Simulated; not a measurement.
ZnO: geometry relaxation (part 1 of 2)

- system: ZnO (P6₃mc, 4 atoms in the cell)
- method: DFT r2SCAN, scalar-relativistic, plane waves, PAW, no spin polarisation

The structure derives from an entry of the Crystallography Open Database. Figures and captions count atoms from 1; the log counts them from 0 in places.

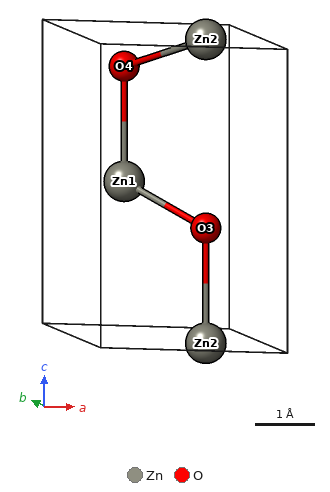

Figure 1. The input geometry (ball-and-stick view of the cell of the calculation, seen slightly off an axis; atoms are numbered from 1 in the order of the input). Near neighbours in the crystal (not all of them lie inside the picture): Zn has 4 O at 1.97 to 1.98 Å; O has 4 Zn at 1.97 to 1.98 Å.

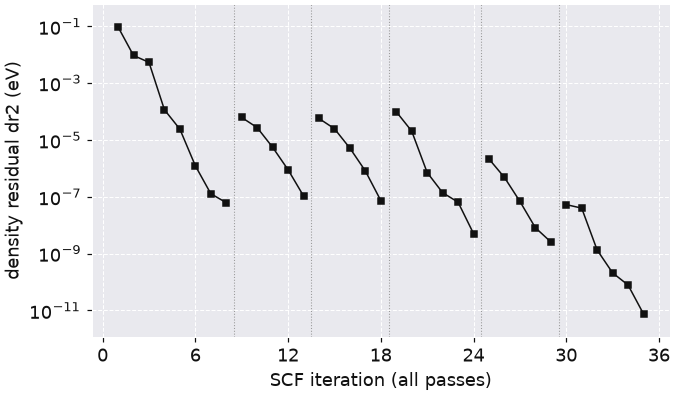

Figure 2. Convergence of the self-consistent field: density residual dr2 against the SCF iteration. The dotted lines part the SCF passes of the relaxation: geometry steps, rejected trials and re-solves on a re-selected basis. The 6 passes take 5 to 8 iterations each, 35 in all.

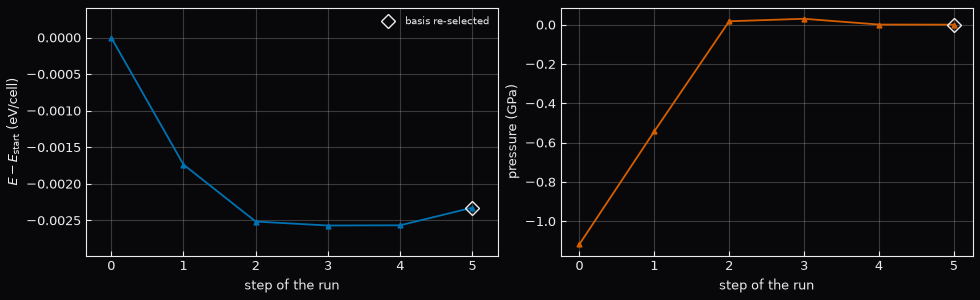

Figure 3. Progress of the relaxation, step by step (the first geometry is step 0 here and step 1 in the log). The energy falls by 2.6 meV per cell of the calculation in 4 geometry steps. The largest force component goes from 0.07 to under 0.0001 eV/Å. The pressure goes from −1.12 to 0.00 GPa. No atom moves by more than 0.005 Å relative to the cell. Cell: a = b 3.249 → 3.235 Å (−0.4 %), c 5.206 → 5.211 Å (+0.1 %). Volume −0.8 %. Among the contacts that change: Zn1–O3 1.979 → 1.970 Å, Zn1–O4 1.973 → 1.978 Å. The space group stays P6_3mc (No. 186). A last SCF at the same geometry on a re-selected plane-wave basis shifts the energy by +0.2 meV per cell of the calculation. (Atoms are counted from 1 in the order of the input.)

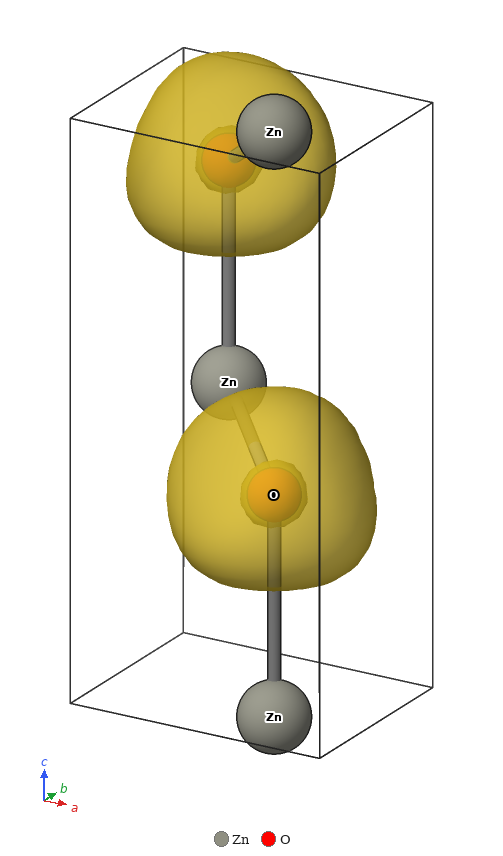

Figure 4. Isosurface of the electron localisation function at 0.6 (yellow), seen slightly off an axis. Only the valence region is drawn (cores and ρ < 0.01 e/Å³ removed). Sticks mark near contacts. The outline is the cell set on symmetry axes. Values along some short contacts: Zn–O (1.97 Å): the ELF is about 0.25 at the midpoint. The plotted fields are those of the smooth pseudo-waves, so they aren't physical inside the PAW spheres.

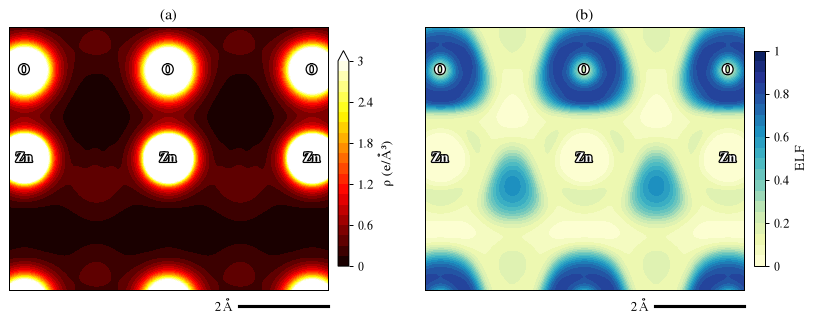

Figure 5. (a) valence electron density; (b) electron localisation function on the (010) plane of the conventional cell. The section cuts through Zn and O sites. Zn–O (1.98 Å): ρ is about 0.58 e/Å³ halfway; the ELF is about 0.25 at the midpoint. Away from the nuclei the density in this plane falls to 0.04 e/Å³ at its lowest.

These pictures come from the run below.

## Input
```yaml
crystal:
  lattice:
    - [3.249308, 0.0, 0.0]
    - [-1.624654, 2.8139832727, 0.0]
    - [0.0, 0.0, 5.205709]
  atoms:
    - { symbol: Zn, position: [0.3333333333, 0.6666666667, 0.5] }
    - { symbol: Zn, position: [0.6666666667, 0.3333333333, 0.0] }
    - { symbol: O, position: [0.6666666667, 0.3333333333, 0.37901] }
    - { symbol: O, position: [0.3333333333, 0.6666666667, 0.87901] }
basis:
  ecutwfc: 500
kpoints:
  mp_grid: { grid: [9, 9, 6] }
hamiltonian:
  xc: r2scan
scf:
  occupations: { method: gaussian, width: 0.02 }
output:
  forces: true
  stress: true
  eigenvalues: true
  write_density: true
  write_potential: true
  elf: true
  volumetric_format: npy
relax:
  adjacent_minimum: "off"
  f_tol: 0.005
  max_steps: 80
  cell: { stress_tol: 0.05 }
```

Launch command:
```bash
dft run input.yaml --threads 2 --pin off --max-ram 5120MiB --backend cpu --events-out ev --progress --plain --runs-dir out
```

## The program's output
```
Engine: dft, x86_64-unknown-linux-gnu
Pseudopotentials: kind: paw
Pseudopotential: Zn, paw, valence charge 12, recommended cutoff 500 eV (meta_gga), Zn.paw
Pseudopotential: O, paw, valence charge 6, recommended cutoff 500 eV (meta_gga), O.paw
Functional definition: r2SCAN
  parameter k0 = 0.174
  parameter k1 = 0.065
  parameter a1 = 4.9479
  exchange = r2scan_x(k0 = k0, k1 = k1, a1 = a1)
  correlation = r2scan_c
Crystal: 4 atoms, lattice volume = 47.598 Å³
Basis set: ecut = 500 eV, 1213 PW (Γ), exchange–correlation on 96×96×160 points (64 copies of the dense FFT grid, shifted against one another)
Bands: 22, of which v1, the nominal top of the filled ones, is band 18 counted from 1 (17 counted from 0)
Symmetry: 12 space group operations
Space group: P63mc (ITA 186), of the structure as read, at distance tolerance 3.6e-5 Å
k-points: 48 of 486 (time reversal used)
Non-local potential: Zn, projectors of the file, l = 0: 2, l = 1: 2, l = 2: 3, l = 3: 1
Non-local potential: O, projectors of the file, l = 0: 2, l = 1: 2, l = 2: 1
PAW form: soft (Blöchl's): semilocal exchange-correlation on the pseudo side does not see the compensation charge
PAW frozen core: Zn, regenerated for the run's functional (the file was generated under x = pbe(κ = 0.804, μ = 0.2195149727645171), c = pbe(β = 0.06672455060314922))
PAW frozen core: O, regenerated for the run's functional (the file was generated under x = pbe(κ = 0.804, μ = 0.2195149727645171), c = pbe(β = 0.06672455060314922))
PAW one-centre angular grid: Zn, 590 points (default); XC on 261 of its mesh's 2673 points in the sphere
PAW one-centre angular grid: O, 302 points (default); XC on 160 Gauss nodes
Initial density: superposition of atomic densities (neutral atoms: chi_scale 0, normalization atom), corrected by the library's trained network
Initial wavefunctions: pseudopotential atomic-orbital guess
Functional: x = r2scan, c = r2scan; τ floored in thin density (d = 2e-4 eV/Å³)
SCF iter   1: F=—  HF=-7789.830535 eV  |F-HF|=—  |Δ(HF+E_count)|=         —  Δρ=2.02e-2  dr2=9.44e-2  dr2_τ=9.83e-2  ethr=1.77e-3  ⟨swp⟩=5.9  Hψ=4729  notcnv=0
preconditioner: auto → Resta (q_TF=auto, 2.604 Å⁻¹)  ε∞=6.6  [insulator: Δε(μ)=1.377 eV  Ē_g=13.658 eV  σ=0.020 eV  W_gap=1.00  n_scr=22 (ndim 8)  ℏωp=32.3 eV  f_vac=0.034  D(μ)=0.00/eV (n_scr^D=0)  ε∞_Penn≈6.6]
SCF iter   2: F=—  HF=-7789.854196 eV  |F-HF|=—  |Δ(HF+E_count)|=   2.37e-2  Δρ=4.93e-3  dr2=9.36e-3  dr2_τ=6.72e-4  ethr=2.62e-4  ⟨swp⟩=2.4  Hψ=2424  notcnv=0
SCF iter   3: F=—  HF=-7789.851622 eV  |F-HF|=—  |Δ(HF+E_count)|=   2.57e-3  Δρ=4.75e-3  dr2=5.37e-3  dr2_τ=2.13e-4  ethr=2.60e-5  ⟨swp⟩=2.0  Hψ=2016  notcnv=0
SCF iter   4: F=—  HF=-7789.850438 eV  |F-HF|=—  |Δ(HF+E_count)|=   1.18e-3  Δρ=5.47e-4  dr2=1.15e-4  dr2_τ=2.72e-5  ethr=1.49e-5  ⟨swp⟩=3.0  Hψ=1994  notcnv=0
SCF iter   5: F=—  HF=-7789.850513 eV  |F-HF|=—  |Δ(HF+E_count)|=   7.49e-5  Δρ=2.94e-4  dr2=2.39e-5  dr2_τ=2.08e-6  ethr=3.20e-7  ⟨swp⟩=2.4  Hψ=1903  notcnv=0
SCF iter   6: F=—  HF=-7789.850539 eV  |F-HF|=—  |Δ(HF+E_count)|=   2.51e-5  Δρ=4.66e-5  dr2=1.23e-6  dr2_τ=1.94e-8  ethr=6.63e-8  ⟨swp⟩=2.0  Hψ=1699  notcnv=0
SCF iter   7: F=—  HF=-7789.850539 eV  |F-HF|=—  |Δ(HF+E_count)|=   5.55e-7  Δρ=1.77e-5  dr2=1.28e-7  dr2_τ=8.72e-9  ethr=3.41e-9  ⟨swp⟩=2.0  Hψ=1832  notcnv=0
SCF iter   8: F=-7789.850539 eV  HF=-7789.850539 eV  |F-HF|=4.61e-8  |Δ(HF+E_count)|=   2.29e-8  Δρ=1.15e-5  dr2=6.16e-8  dr2_τ=4.83e-9  ethr=2.78e-10  ⟨swp⟩=8.8  Hψ=7435  notcnv=0
SCF 1 converged in 8 iterations: F = -7789.850539 eV  dr2 = 6.16e-8
  greatest PAW one-centre occupation: 0.987 electrons in one spin orbital (limit 2), on the Zn atom at site 0 (counted from 0), in its partial waves of l = 2
relax step   1: F+E_penalty+E_count = -7789.85053904 eV  Δ(F+E_penalty+E_count) = +0.000e0 eV  max|allowed force component| = 6.993e-2 eV/Å  Δτ_max = 0.0000 Å  P = -1.117 GPa  Ω = 47.598 Å³  (8 SCF iters, dr2 threshold 1.00e-7 eV, accepted)
Crystal: 4 atoms, lattice volume = 47.411 Å³
Basis set: ecut = 500 eV, 1177 PW (Γ), exchange–correlation on 96×96×160 points (64 copies of the dense FFT grid, shifted against one another)
Initial density: handed on by an earlier stage of this run
Initial wavefunctions: those handed on with the density
iter 1 solved again at ethr=1.82e-7 eV; its pass at ethr=3.10e-3 eV (dr2=6.54e-5 eV) is discarded
SCF iter   1: F=—  HF=-7789.851944 eV  |F-HF|=—  |Δ(HF+E_count)|=         —  Δρ=4.09e-4  dr2=6.16e-5  dr2_τ=3.13e-4  ethr=1.82e-7  ⟨swp⟩=2.3  Hψ=5821  notcnv=0
preconditioner: auto → Resta (q_TF=auto, 2.606 Å⁻¹)  ε∞=6.8  [insulator: Δε(μ)=1.240 eV  Ē_g=13.483 eV  σ=0.020 eV  W_gap=1.00  n_scr=22 (ndim 8)  ℏωp=32.4 eV  f_vac=0.035  D(μ)=0.00/eV (n_scr^D=0)  ε∞_Penn≈6.8]
SCF iter   2: F=—  HF=-7789.852278 eV  |F-HF|=—  |Δ(HF+E_count)|=   3.35e-4  Δρ=2.62e-4  dr2=2.71e-5  dr2_τ=9.40e-7  ethr=1.71e-7  ⟨swp⟩=2.0  Hψ=2030  notcnv=0
SCF iter   3: F=—  HF=-7789.852275 eV  |F-HF|=—  |Δ(HF+E_count)|=   3.52e-6  Δρ=1.20e-4  dr2=5.51e-6  dr2_τ=6.99e-7  ethr=7.53e-8  ⟨swp⟩=2.6  Hψ=1898  notcnv=0
SCF iter   4: F=—  HF=-7789.852275 eV  |F-HF|=—  |Δ(HF+E_count)|=   7.15e-8  Δρ=5.06e-5  dr2=8.92e-7  dr2_τ=4.40e-8  ethr=1.53e-8  ⟨swp⟩=2.5  Hψ=1863  notcnv=0
SCF iter   5: F=-7789.852275 eV  HF=-7789.852275 eV  |F-HF|=6.24e-8  |Δ(HF+E_count)|=   2.81e-7  Δρ=1.55e-5  dr2=1.07e-7  dr2_τ=6.23e-9  ethr=1.11e-9  ⟨swp⟩=9.1  Hψ=8014  notcnv=0
SCF 2 converged in 5 iterations: F = -7789.852275 eV  dr2 = 1.07e-7
relax step   2: F+E_penalty+E_count = -7789.85227523 eV  Δ(F+E_penalty+E_count) = -1.736e-3 eV  max|allowed force component| = 4.983e-2 eV/Å  Δτ_max = 0.0006 Å  P = -0.543 GPa  Ω = 47.411 Å³  energy of the carried Pulay correction = +1.190e-4 eV  (5 SCF iters, dr2 threshold 4.00e-7 eV, accepted)
Crystal: 4 atoms, lattice volume = 47.232 Å³
Basis set: ecut = 500 eV, 1165 PW (Γ), exchange–correlation on 96×96×160 points (64 copies of the dense FFT grid, shifted against one another)
iter 1 solved again at ethr=1.55e-7 eV; its pass at ethr=3.10e-3 eV (dr2=5.57e-5 eV) is discarded
SCF iter   1: F=—  HF=-7789.852712 eV  |F-HF|=—  |Δ(HF+E_count)|=         —  Δρ=3.85e-4  dr2=5.67e-5  dr2_τ=3.20e-4  ethr=1.55e-7  ⟨swp⟩=2.8  Hψ=6115  notcnv=0
preconditioner: auto → Resta (q_TF=auto, 2.608 Å⁻¹)  ε∞=6.8  [insulator: Δε(μ)=1.240 eV  Ē_g=13.513 eV  σ=0.020 eV  W_gap=1.00  n_scr=22 (ndim 8)  ℏωp=32.4 eV  f_vac=0.034  D(μ)=0.00/eV (n_scr^D=0)  ε∞_Penn≈6.8]
SCF iter   2: F=—  HF=-7789.853057 eV  |F-HF|=—  |Δ(HF+E_count)|=   3.45e-4  Δρ=2.47e-4  dr2=2.48e-5  dr2_τ=9.34e-7  ethr=1.55e-7  ⟨swp⟩=2.0  Hψ=2003  notcnv=0
SCF iter   3: F=—  HF=-7789.853054 eV  |F-HF|=—  |Δ(HF+E_count)|=   2.96e-6  Δρ=1.14e-4  dr2=5.14e-6  dr2_τ=6.48e-7  ethr=6.90e-8  ⟨swp⟩=2.6  Hψ=1895  notcnv=0
SCF iter   4: F=—  HF=-7789.853054 eV  |F-HF|=—  |Δ(HF+E_count)|=   1.39e-7  Δρ=4.80e-5  dr2=8.10e-7  dr2_τ=3.77e-8  ethr=1.43e-8  ⟨swp⟩=2.6  Hψ=1870  notcnv=0
SCF iter   5: F=-7789.853055 eV  HF=-7789.853055 eV  |F-HF|=3.59e-8  |Δ(HF+E_count)|=   2.55e-7  Δρ=1.29e-5  dr2=7.34e-8  dr2_τ=4.19e-9  ethr=1.11e-9  ⟨swp⟩=9.1  Hψ=8004  notcnv=0
SCF 3 converged in 5 iterations: F = -7789.853055 eV  dr2 = 7.34e-8
  greatest PAW one-centre occupation: 0.987 electrons in one spin orbital (limit 2), on the Zn atom at site 1 (counted from 0), in its partial waves of l = 2
relax step   3: F+E_penalty+E_count = -7789.85305471 eV  Δ(F+E_penalty+E_count) = -7.795e-4 eV  max|allowed force component| = 1.477e-2 eV/Å  Δτ_max = 0.0001 Å  P = +0.018 GPa  Ω = 47.232 Å³  energy of the carried Pulay correction = +2.328e-4 eV  (5 SCF iters, dr2 threshold 4.00e-7 eV, accepted)
Crystal: 4 atoms, lattice volume = 47.228 Å³
iter 1 solved again at ethr=2.73e-7 eV; its pass at ethr=3.10e-3 eV (dr2=9.82e-5 eV) is discarded
```

Timing: a run of the r2SCAN cell relaxation behind this (4 atoms in its input) took 44 s of wall time on 2 threads of Intel Xeon Platinum 8488C (Sapphire Rapids). The host was shared, so the time is rough. The program was a development build.
